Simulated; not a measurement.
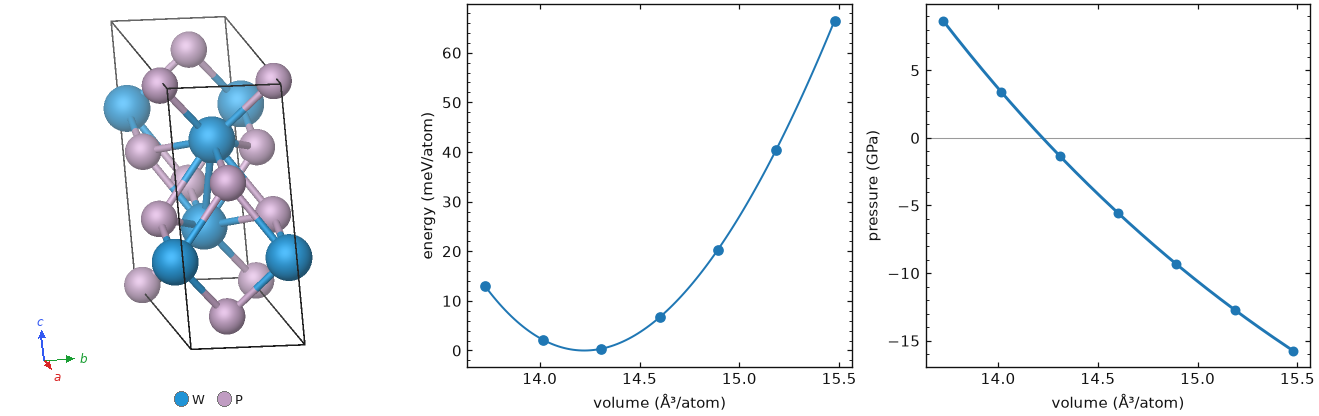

Calculation: plane-wave DFT, no spin polarisation; energies at scaled volumes of the given cell, shape and fractions fixed, counted from the fit's minimum, third-order Birch-Murnaghan fit. Level: LDA.

```csv
setting,value
k mesh,9×9×4
occupations,Fermi–Dirac
smearing width,0.05 eV
potentials,built-in PAW
wave cutoff,420 eV
density cutoff,1680 eV
```

Cell as given: a = 4.536 Å, b = 4.536 Å, c = 7.466 Å, α = 117.36°, β = 117.36°, γ = 40.88°; 6 atoms.

Energy and pressure against volume for P₂W, space group C2/m (No. 12). The conventional cell is drawn beside the plot.

A third-order Birch–Murnaghan fit gives V0 = 14.22 Å³/atom, B0 = 224 GPa and B′ = 4.4. The energy is 13.06 meV/atom at volume 13.72 Å³/atom and 66.44 meV/atom at 15.48 Å³/atom; the lowest computed point is at volume 14.31 Å³/atom (0.35 meV/atom), and no other minimum shows. The pressure falls from 8.67 GPa at volume 13.72 Å³/atom to −15.73 GPa at 15.48 Å³/atom, and changes sign near 14.23 Å³/atom.

Caveats: the atomic fractions, and in a volume scan the shape, are frozen while scaling, which makes layered, chain and framework solids too stiff.

Cost: a run of the LDA equation of state behind this (6 atoms in its input) took 59 s of wall time on one thread of Intel Xeon at 2.3 GHz. The host was shared, so the time is rough. The program was a development build.
